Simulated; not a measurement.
Start from this file.

```
Na Hg
1.0
     4.94375    0.00000    0.00000
    -2.47187    4.28141    0.00000
     0.00000    0.00000    3.17564
Na Hg
1 2
Direct
  0.00000 0.00000 0.00000
  0.33333 0.66667 0.50000
  0.66667 0.33333 0.50000
```

Say what kind of structure these coordinates give.

The stoichiometry is NaHg$_{2}$. The atoms follow space group P6/mmm (No. 191); the Bravais lattice is primitive hexagonal. Its structure type: AlB₂ type. There are 3 atoms in the cell: 1 Na, 2 Hg. Numbers of contacts at bonding distance: Na 14 and Hg 11.

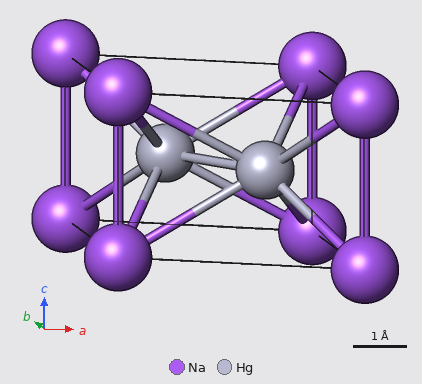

This ball-and-stick model is shown slightly off an axis. The wireframe shows the conventional unit cell.

The cell started as a structure as deposited in the Crystallography Open Database. The cell was then strained or its atoms displaced on purpose. A calculation with the program used it as input.

At this level of theory the cell isn't at rest (compressed, at 5 GPa), so its distances can differ from those at equilibrium, the more so the softer the solid.

Cost: the run behind this (3 atoms in its input) took 28 s of wall time on one thread of AMD EPYC (Zen 3), with a peak memory of 0.55 GiB. Command: `dft run input.yaml --threads 1 --pin off --max-ram 4096MiB --backend cpu --events-out ev --progress --plain --runs-dir out`. The host was shared, and the program was a development build.
